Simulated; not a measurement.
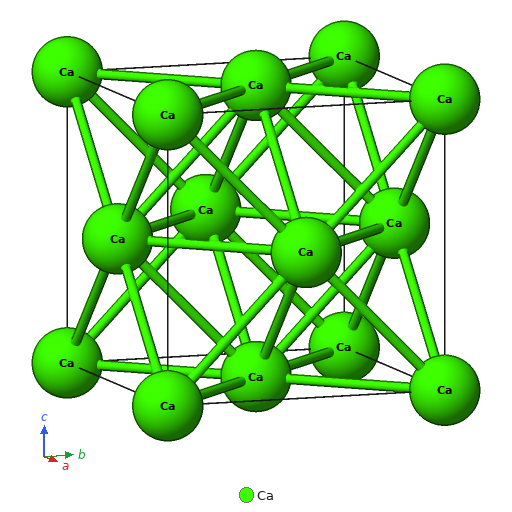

System: Ca, space group Fm-3m (No. 225). The picture shows the conventional cell.

The given structure:
```
CELL_PARAMETERS angstrom
0.00000 2.79420 2.79420
2.79420 0.00000 2.79420
2.79420 2.79420 0.00000
ATOMIC_POSITIONS crystal
Ca 0.00000 0.00000 0.00000
```

Computed with an electronic-structure code: plane-wave DFT, no spin polarisation; energies at scaled volumes of the given cell, shape and fractions fixed, counted from the fit's minimum, third-order Birch-Murnaghan fit. Level: r2SCAN.

k mesh 8×8×8; occupations Fermi–Dirac; smearing width 0.05 eV; potentials built-in PAW; wave cutoff 500 eV; density cutoff 2000 eV.

What does the calculation give for the energy and pressure against volume? The volume takes the values 41.01, 41.89, 42.76, 43.63, 44.50, 45.38, 46.25 Å³/atom.

A third-order Birch–Murnaghan fit gives V0 = 43.19 Å³/atom, B0 = 17.6 GPa and B′ = 3.3. The energy is 6.48 meV/atom at volume 41.01 Å³/atom and 10.77 meV/atom at 46.25 Å³/atom; the lowest computed point is at volume 42.76 Å³/atom (0.24 meV/atom), and no other minimum shows. The pressure falls from 0.99 GPa at volume 41.01 Å³/atom to −1.08 GPa at 46.25 Å³/atom, and changes sign near 43.20 Å³/atom.

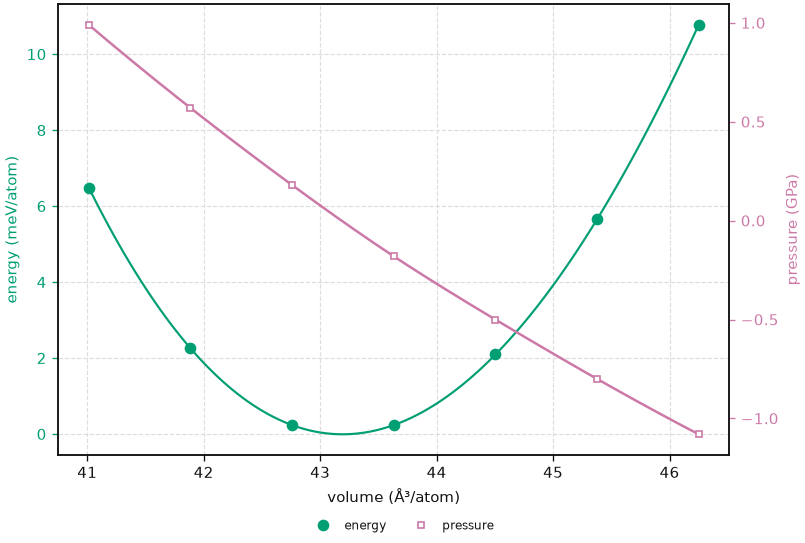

Time and hardware: the r2SCAN equation of state behind this took 8.8 s of wall time on 2 threads of Arm Neoverse V2. The host was shared with other jobs. The program was a development build.
